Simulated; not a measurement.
```
Ge Sb Te
1.0
     2.13191   -3.69258    0.00000
     2.13191    3.69258    0.00000
     0.00000    0.00000   24.06574
Ge Sb Te
2 2 5
Direct
  0.00000 0.00000 0.24929
  0.00000 0.00000 0.75071
  0.66667 0.33333 0.08427
  0.33333 0.66667 0.91573
  0.00000 0.00000 0.00000
  0.66667 0.33333 0.84316
  0.33333 0.66667 0.15684
  0.66667 0.33333 0.30808
  0.33333 0.66667 0.69192
```

Space group P-3m1; a cell that goes back to a database of computed crystals (as listed there, or changed since), not necessarily the ambient phase.

The calculation used DFT PBE, scalar-relativistic, plane waves, PAW.

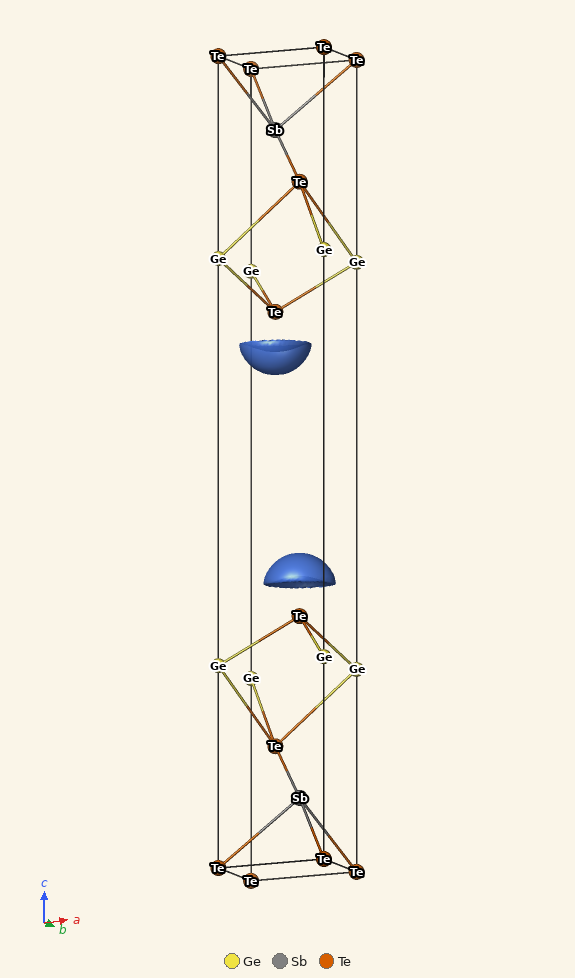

Ge2Sb2Te5. Isosurface of the electron localisation function at 0.75 (blue), seen at an oblique angle. Core shells and regions of very low density are left out. Sticks mark near contacts.

Core electrons are frozen (PAW), and the valence fields are smoothed inside the atomic spheres.

Identify the bonds, lone pairs and shells in this picture.

At this value the surface marks out two lobes on Te, pointing away from the bonds (lone pairs), counted in one cell of 9 atoms. Any copies at cell faces, edges or corners count once. Profiles from the grid: Ge–Te (2.84 Å): the ELF peaks at about 0.70 in the valence shell of Te, 1.3 Å from its nucleus, and is about 0.70 at the midpoint. Sb–Te (3.02 Å): the ELF peaks at about 0.65 in the valence shell of Te, 1.3 Å from its nucleus, and is about 0.60 at the midpoint.

Cost: the PBE single point behind this (9 atoms in its input) took 48 s on 2 threads of Arm Neoverse V2, with a peak memory of 1.3 GiB. Launch command: `dft run input.yaml --threads 2 --pin off --max-ram 5120MiB --backend cpu --events-out ev --progress --plain --runs-dir out`. The host was shared, so the time is rough. The program was a development build.
